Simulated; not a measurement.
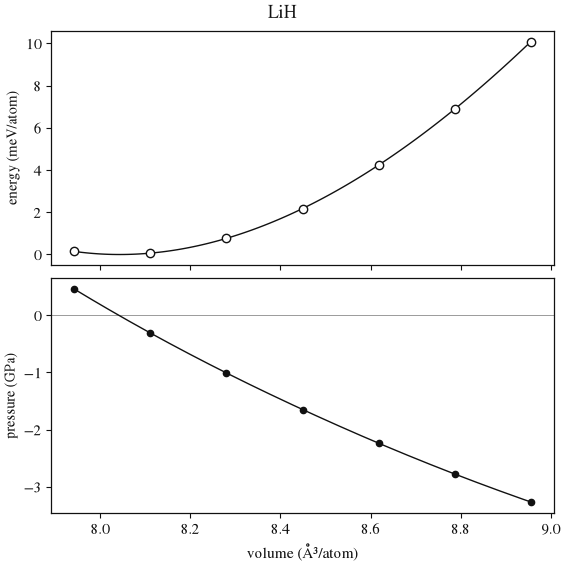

The picture above shows the energy and pressure against volume for LiH, space group Fm-3m (No. 225).

Starting cell:
```
Li H
1.0
     0.00000    2.03675    2.03675
     2.03675    0.00000    2.03675
     2.03675    2.03675    0.00000
Li H
1 1
Direct
  0.00000 0.00000 0.00000
  0.50000 0.50000 0.50000
```

Method: plane-wave DFT, no spin polarisation; energies at scaled volumes of the given cell, shape and fractions fixed, counted from the fit's minimum, third-order Birch-Murnaghan fit. Level: PBE.

```
       setting        value
        k mesh     11×11×11
   occupations  Fermi–Dirac
smearing width      0.05 eV
    potentials   built-in PAW
   wave cutoff       420 eV
density cutoff      1680 eV
```

Q: What equilibrium volume and bulk modulus follow from the curve?

A: A third-order Birch–Murnaghan fit gives V0 = 8.04 Å³/atom, B0 = 36.6 GPa and B′ = 3.4.

Q: How does the pressure vary with volume?

A: It falls from 0.46 GPa at volume 7.9422 Å³/atom to −3.27 GPa at 8.9561 Å³/atom, and changes sign near 8.04 Å³/atom.

The computed values:

```json
{"volume (Å³/atom)": "7.9422", "energy (meV/atom)": "0.15", "pressure (GPa)": "0.46"}
{"volume (Å³/atom)": "8.1112", "energy (meV/atom)": "0.07", "pressure (GPa)": "-0.31"}
{"volume (Å³/atom)": "8.2802", "energy (meV/atom)": "0.76", "pressure (GPa)": "-1.01"}
{"volume (Å³/atom)": "8.4492", "energy (meV/atom)": "2.17", "pressure (GPa)": "-1.65"}
{"volume (Å³/atom)": "8.6181", "energy (meV/atom)": "4.23", "pressure (GPa)": "-2.24"}
{"volume (Å³/atom)": "8.7871", "energy (meV/atom)": "6.89", "pressure (GPa)": "-2.78"}
{"volume (Å³/atom)": "8.9561", "energy (meV/atom)": "10.08", "pressure (GPa)": "-3.27"}
```

A run of the PBE equation of state behind this (2 atoms in its input) took 5.9 s on one thread of Intel Xeon at 2.3 GHz. The host was shared, so the time is rough. The program was a development build.
